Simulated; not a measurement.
**SnO2: a changed input and its effect**

System: SnO2 (12 atoms in the cell).
Method of run A: DFT, PBE, dispersion d3bjatm, plane waves, PAW, spin-polarised.

The structure comes from a database or a generator, so it may or may not be a known phase. Text and figures count atoms from 1; the logs count them from 0 in places.

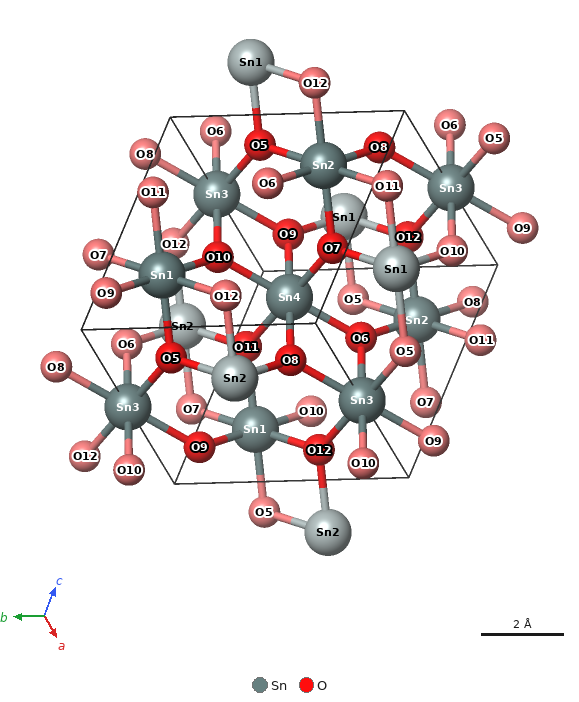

**Figure 1.** The structure as given in the input (ball-and-stick view of the cell of the calculation, seen at an oblique angle; neighbours outside the cell are drawn fainter; atoms are numbered from 1 in the order of the input). An atom can appear more than once, as a periodic image. Near neighbours in the periodic cell (some may lie outside the picture): Sn has 6 O at 2.09 Å; O has 3 Sn at 2.09 Å.

**Input file, run A**
```yaml
crystal:
  lattice:
    - [-3.2382539508, 3.413489471, 3.413520788]
    - [3.2382539508, -3.413489471, 3.413520788]
    - [3.2382539508, 3.413489471, -3.413520788]
  atoms:
    - { symbol: Sn, position: [0.9999994769, 0.7499994769, 0.25] }
    - { symbol: Sn, position: [5.231e-07, 0.2500005231, 0.75] }
    - { symbol: Sn, position: [0.5, 0.0, 0.0] }
    - { symbol: Sn, position: [0.5, 0.5, 0.5] }
    - { symbol: O, position: [0.1934204716, 0.6934207181, 2.465e-07] }
    - { symbol: O, position: [0.6934247751, 0.2500025464, 0.4434222287] }
    - { symbol: O, position: [0.1934204716, 0.1934202251, 0.4999997535] }
    - { symbol: O, position: [0.3065803177, 0.2500025464, 0.0565777713] }
    - { symbol: O, position: [0.6934196823, 0.7499974536, 0.9434222287] }
    - { symbol: O, position: [0.3065752249, 0.7499974536, 0.5565777713] }
    - { symbol: O, position: [0.8065795284, 0.8065797749, 0.5000002465] }
    - { symbol: O, position: [0.8065795284, 0.3065792819, 0.9999997535] }
basis:
  ecutwfc: 420
kpoints:
  mp_grid: { grid: [6, 6, 6] }
hamiltonian:
  xc: pbe
  dispersion: d3bjatm
scf:
  occupations: { method: fixed }
output:
  forces: true
  eigenvalues: true
  stress: true
relax:
  adjacent_minimum: "off"
  f_tol: 0.001
  max_steps: 60
  cell: { stress_tol: 0.01 }
magnetization:
  spin_polarized: true
```

Command:
```bash
dft run input.yaml --threads 1 --pin off --max-ram 2560MiB --backend cpu --events-out ev --progress --plain --runs-dir out
```

Hardware: 1 thread of Arm Neoverse V2, 24 GiB of memory available, shared host.

**Output, shortened to warnings, some set-up lines, iterations and results (run A)**
```
Warning: the atoms were moved onto the symmetric positions of the space group found under crystal.symmetry.tolerance 1.0e-5 (fractional; no operation is sought that the atoms, as they stand in a round, miss by more than twice it, and no atom is moved by as much as it), and the run uses the moved positions. Before a round's move an operation carried an atom to 3.48e-5 Å from where it should land, …
Warning: 16 symmetry operations that the atoms keep within the bar at which the run's group was sought (crystal.symmetry.tolerance 1.0e-5, or twice it) were not taken beside the 16 unitary ones that the detection took (of a slab, those that keep its plane). If the more symmetric cell is meant, write the vectors of crystal.lattice to more decimals, or, with the positions in fractional coordinates, …
Basis set: ecut = 420 eV, 2975 PW (Γ), exchange–correlation on 80×80×80 points (8 copies of the dense FFT grid, shifted against one another)
Symmetry: 16 space group operations
k-points: 46 of 216
Initial density: superposition of atomic densities (chi_scale 0.1, normalization cell, long waves kept (reshape's long-wave potential 0.00 eV rms))
[...]
SCF iter   1: F=—  HF=-28640.222477 eV  |F-HF|=—  |Δ(HF+E_count)|=         —  Δρ=4.18e-2 (↑4.18e-2 ↓4.18e-2)  dr2=7.55e0  dr2_m=0.00e0  M=0.000 μB ∫|m|=0.000 μB  β_m=0.30  …
SCF iter   2: F=—  HF=-28638.904074 eV  |F-HF|=—  |Δ(HF+E_count)|=    1.32e0  Δρ=2.69e-2 (↑2.69e-2 ↓2.69e-2)  dr2=2.70e0  dr2_m=0.00e0  M=0.000 μB ∫|m|=0.000 μB  β_m=0.51  …
SCF iter   3: F=—  HF=-28638.332413 eV  |F-HF|=—  |Δ(HF+E_count)|=   5.72e-1  Δρ=7.60e-3 (↑7.60e-3 ↓7.60e-3)  dr2=2.17e-1  dr2_m=0.00e0  M=0.000 μB ∫|m|=0.000 μB  β_m=0.61  …
SCF iter   4: F=—  HF=-28638.318093 eV  |F-HF|=—  |Δ(HF+E_count)|=   1.43e-2  Δρ=1.36e-3 (↑1.36e-3 ↓1.36e-3)  dr2=8.32e-3  dr2_m=0.00e0  M=0.000 μB ∫|m|=0.000 μB  β_m=0.73  …
SCF iter   5: F=—  HF=-28638.326152 eV  |F-HF|=—  |Δ(HF+E_count)|=   8.06e-3  Δρ=4.24e-4 (↑4.24e-4 ↓4.24e-4)  dr2=8.44e-4  dr2_m=0.00e0  M=0.000 μB ∫|m|=0.000 μB  β_m=0.87  …
[... 58 lines ...]
SCF iter   6: F=—  HF=-28638.344405 eV  |F-HF|=—  |Δ(HF+E_count)|=  2.18e-11  Δρ=1.07e-7 (↑1.07e-7 ↓1.07e-7)  dr2=6.11e-11  dr2_m=0.00e0  M=0.000 μB ∫|m|=0.000 μB  β_m=0.75  …
SCF iter   7: F=—  HF=-28638.344405 eV  |F-HF|=—  |Δ(HF+E_count)|=  2.55e-11  Δρ=3.39e-8 (↑3.39e-8 ↓3.39e-8)  dr2=6.57e-12  dr2_m=0.00e0  M=0.000 μB ∫|m|=0.000 μB  β_m=0.78  …
SCF iter   8: F=-28638.344405 eV  HF=-28638.344405 eV  |F-HF|=0.00e0  |Δ(HF+E_count)|=    0.00e0  Δρ=7.64e-9 (↑7.64e-9 ↓7.64e-9)  dr2=2.98e-13  dr2_m=0.00e0  M=0.000 μB …
SCF 9 converged in 8 iterations: F = -28638.344405 eV  dr2 = 2.98e-13
relax step   9: F+E_penalty+E_count = -28638.34440509 eV  Δ(F+E_penalty+E_count) = +5.494e-4 eV  max|allowed force component| = 8.797e-5 eV/Å  Δτ_max = 0.0000 Å  P = +0.000 …
basis re-selected at this cell: Δ(F+E_penalty+E_count) = +5.494e-4 eV, ΔP = -0.003 GPa vs the last step (what re-selecting the basis moved, of the pressure what is left beyond the Pulay correction that the steps carried, after the strain that the cell walked since its last selection, with what the …
SCF converged after 8 iterations
Magnetization: 0.0000 μB (52.0000 up, 52.0000 down)
Absolute magnetization: 0.0000 μB (∫|ρ↑−ρ↓|)
Spin contamination: 0.0000 ħ² per cell (⟨S²⟩ above its minimum at these occupations)
Per-site moments (μB) at R_I (Å): [(0.0, 0.8570553002311676), (0.0, 0.8570553002311678), (0.0, 0.857055346342554), (0.0, 0.8570553463425539), (0.0, 0.857055346342554), (0.0, 0.8570553002311678), (0.0, 0.8570553463425539), (0.0, 0.857055300231168), (0.0, 0.8570553002311676), (0.0, …
Free energy (F): -28638.344405 eV
Harris-Foulkes:  -28638.344405 eV  (|F-HF|=0.00e0)
Internal energy: -28638.344405 eV  (E = F + TS)
E sigma→0 (E₀):  -28638.344405 eV
Fermi energy:    8.957659 eV
--- Per-component energies (eV) ---
  E_band       = -287.446219
  E_kinetic    = 2159.624871
  E_local      = -5862.209576  (includes V_loc(G=0)·N_el)
  E_nonlocal   = 268.188637
  E_hartree    = 3025.683504
  E_xc         = -2107.327428
  E_vxc        = -1124.510434  (∫ρ·V_xc dr)
  E_paw        = -17857.789751  (= ΣΔE_a)
  E_vpaw       = -1779.926613  (= ΣTr[D̂ρ^β])
  E_aug_tail   = 0.019867  (compensation charges beyond the density's cutoff)
  E_ewald      = -8262.110926
  E_disp       = -2.423602  (pairwise vdW)
  E_smearing   = -0.000000  (= −TS)
  E_closure    = 0.000000  (closes the sum)
  Σ components = -28638.344405   (vs F -28638.344405, Δ=0.00e0)
--- Forces (eV/Å), atoms counted from 1 ---
  atom   1  Sn     0.00000000    -0.00000000     0.00000000
  atom   2  Sn     0.00000000    -0.00000000    -0.00000000
  atom   3  Sn     0.00000000    -0.00000000    -0.00000000
  atom   4  Sn     0.00000000    -0.00000000    -0.00000000
  atom   5  O      0.00000000     0.00000000    -0.00008361
  atom   6  O      0.00000000    -0.00008797     0.00000000
  atom   7  O      0.00000000     0.00000000    -0.00008361
  atom   8  O      0.00000000     0.00008797     0.00000000
  atom   9  O      0.00000000    -0.00008797     0.00000000
[...]
```

For run B the input was changed thus:
```diff
-  dispersion: d3bjatm
-magnetization:
-  spin_polarized: true
```

Predict how the results change.

The total energies belong to different models, so their difference says nothing on which is more stable or more accurate. The gap on the mesh goes from 0.82 to 0.68 eV. The volume per atom goes from 12.39 to 12.58 Å³. The SCF takes 14 iterations over all geometry steps against 50. On the same kind of shared host run B took about 0.23 times as long. The two runs start from different initial densities, which also moves the count.

**Output, shortened to warnings, some set-up lines, iterations and results (run B)**
```
Warning: the atoms were moved onto the symmetric positions of the space group found under crystal.symmetry.tolerance 1.0e-5 (fractional; no operation is sought that the atoms, as they stand in a round, miss by more than twice it, and no atom is moved by as much as it), and the run uses the moved positions. Before a round's move an operation carried an atom to 3.48e-5 Å from where it should land, …
Warning: 16 symmetry operations that the atoms keep within the bar at which the run's group was sought (crystal.symmetry.tolerance 1.0e-5, or twice it) were not taken beside the 16 unitary ones that the detection took (of a slab, those that keep its plane). If the more symmetric cell is meant, write the vectors of crystal.lattice to more decimals, or, with the positions in fractional coordinates, …
Basis set: ecut = 420 eV, 2975 PW (Γ), exchange–correlation on 80×80×80 points (8 copies of the dense FFT grid, shifted against one another)
Symmetry: 16 space group operations
k-points: 46 of 216
Initial density: superposition of atomic densities (neutral atoms: chi_scale 0, normalization atom), corrected by the library's trained network
[...]
SCF iter   1: F=—  HF=-28635.934728 eV  |F-HF|=—  |Δ(HF+E_count)|=         —  Δρ=1.38e-3  dr2=1.48e-3  ethr=1.77e-3  ⟨swp⟩=4.2  Hψ=10452  notcnv=0  defer=447
SCF iter   2: F=—  HF=-28635.938233 eV  |F-HF|=—  |Δ(HF+E_count)|=   3.51e-3  Δρ=7.14e-4  dr2=3.33e-4  ethr=1.43e-6  ⟨swp⟩=2.6  Hψ=5987  notcnv=0  defer=453
SCF iter   3: F=—  HF=-28635.938627 eV  |F-HF|=—  |Δ(HF+E_count)|=   3.95e-4  Δρ=3.49e-4  dr2=8.99e-5  ethr=3.20e-7  ⟨swp⟩=2.0  Hψ=3679  notcnv=0  defer=447
SCF iter   4: F=—  HF=-28635.938869 eV  |F-HF|=—  |Δ(HF+E_count)|=   2.42e-4  Δρ=1.09e-4  dr2=1.38e-5  ethr=8.64e-8  ⟨swp⟩=2.2  Hψ=3569  notcnv=0  defer=397
SCF iter   5: F=—  HF=-28635.938881 eV  |F-HF|=—  |Δ(HF+E_count)|=   1.12e-5  Δρ=2.33e-5  dr2=9.10e-7  ethr=1.32e-8  ⟨swp⟩=2.0  Hψ=3689  notcnv=0  defer=411
[...]
SCF 1 converged in 7 iterations: F = -28635.938881 eV  dr2 = 7.98e-9
[...]
SCF iter   5: F=—  HF=-28635.938881 eV  |F-HF|=—  |Δ(HF+E_count)|=  5.09e-11  Δρ=2.42e-7  dr2=8.38e-11  ethr=1.00e-12  ⟨swp⟩=2.0  Hψ=3754  notcnv=0  defer=447
SCF iter   6: F=—  HF=-28635.938881 eV  |F-HF|=—  |Δ(HF+E_count)|=  5.46e-11  Δρ=1.76e-7  dr2=3.24e-11  ethr=1.00e-12  ⟨swp⟩=1.0  Hψ=2636  notcnv=0  defer=447
SCF iter   7: F=-28635.938881 eV  HF=-28635.938881 eV  |F-HF|=7.28e-12  |Δ(HF+E_count)|=    0.00e0  Δρ=6.04e-8  dr2=3.93e-12  ethr=1.00e-12  ⟨swp⟩=13.7  Hψ=18319  notcnv=0
SCF 2 converged in 7 iterations: F = -28635.938881 eV  dr2 = 3.93e-12
relax step   2: F+E_penalty+E_count = -28635.93888077 eV  Δ(F+E_penalty+E_count) = -5.220e-9 eV  max|allowed force component| = 2.445e-4 eV/Å  Δτ_max = 0.0000 Å  P = +0.001 …
basis re-selected at this cell: Δ(F+E_penalty+E_count) = -5.220e-9 eV, ΔP = +0.000 GPa vs the last step (what re-selecting the basis moved, of the pressure what is left beyond the Pulay correction that the steps carried, after the strain that the cell walked since its last selection, with what the …
SCF converged after 7 iterations
Free energy (F): -28635.938881 eV
Harris-Foulkes:  -28635.938881 eV  (|F-HF|=7.28e-12)
Internal energy: -28635.938881 eV  (E = F + TS)
E sigma→0 (E₀):  -28635.938881 eV
Fermi energy:    8.741403 eV
--- Per-component energies (eV) ---
  E_band       = -309.481986
  E_kinetic    = 2155.972125
  E_local      = -5927.174333  (includes V_loc(G=0)·N_el)
  E_nonlocal   = 267.671766
  E_hartree    = 3047.915695
  E_xc         = -2106.477985
  E_vxc        = -1123.306003  (∫ρ·V_xc dr)
  E_paw        = -17856.700196  (= ΣΔE_a)
  E_vpaw       = -1778.496730  (= ΣTr[D̂ρ^β])
  E_aug_tail   = 0.019727  (compensation charges beyond the density's cutoff)
  E_ewald      = -8217.165681
  E_smearing   = -0.000000  (= −TS)
  E_closure    = -0.000000  (closes the sum)
  Σ components = -28635.938881   (vs F -28635.938881, Δ=0.00e0)
--- Forces (eV/Å), atoms counted from 1 ---
  atom   1  Sn    -0.00000000    -0.00000000     0.00000000
  atom   2  Sn     0.00000000    -0.00000000     0.00000000
  atom   3  Sn    -0.00000000    -0.00000000    -0.00000000
  atom   4  Sn    -0.00000000    -0.00000000     0.00000000
  atom   5  O     -0.00000000     0.00000000     0.00014650
  atom   6  O     -0.00000000    -0.00024454     0.00000000
  atom   7  O     -0.00000000     0.00000000     0.00014650
  atom   8  O      0.00000000     0.00024454     0.00000000
  atom   9  O     -0.00000000    -0.00024454     0.00000000
  atom  10  O      0.00000000     0.00024454     0.00000000
  atom  11  O      0.00000000    -0.00000000    -0.00014650
  atom  12  O      0.00000000     0.00000000    -0.00014650
  max |Σ_I F_I| component: 1.04e-17 eV/Å
--- Stress (GPa, compression-positive) ---
       -0.004137       0.000000       0.000000
        0.000000       0.005706      -0.000000
        0.000000      -0.000000       0.002195
  P = ⅓ Tr σ = 0.0013 GPa (0.013 kbar)
--- Relaxed structure (1 steps of the walk, 1 accepted, 1 SCFs on fresh bases) ---
[...]
```

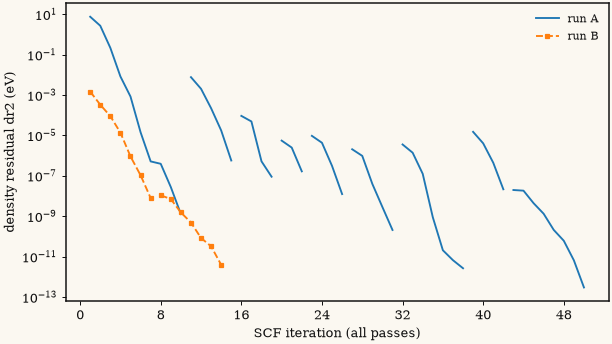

**Figure 2.** Convergence of the two runs: density residual dr2 against the SCF iteration. A break in a curve parts two SCF passes. Run A takes 50 iterations in all, and run B takes 14.

**The two runs side by side**

| quantity | run A | run B |
| --- | --- | --- |
| outcome | converged | converged |
| free energy per atom (eV) | −2386.5287 | −2386.3282 |
| gap on the mesh (eV) | 0.82 | 0.68 |
| net moment of the cell (μB) | 0.00 | – |
| absolute moment of the cell (μB) | 0.00 | – |
| pressure (GPa) | 0.00 | 0.00 |
| volume per atom (Å³) | 12.39 | 12.58 |
| largest force (eV/Å) | 0.000 | 0.000 |
| SCF iterations | 50 | 14 |
| irreducible k-points | 46 | 46 |
| wall time (shared host) | 4.2 min | 57 s |

For run A: Warnings: near-symmetries of the structure were not used; spin is on but no starting moments are given; the structure was made exactly symmetric. For run B: Warnings: near-symmetries of the structure were not used; the structure was made exactly symmetric.
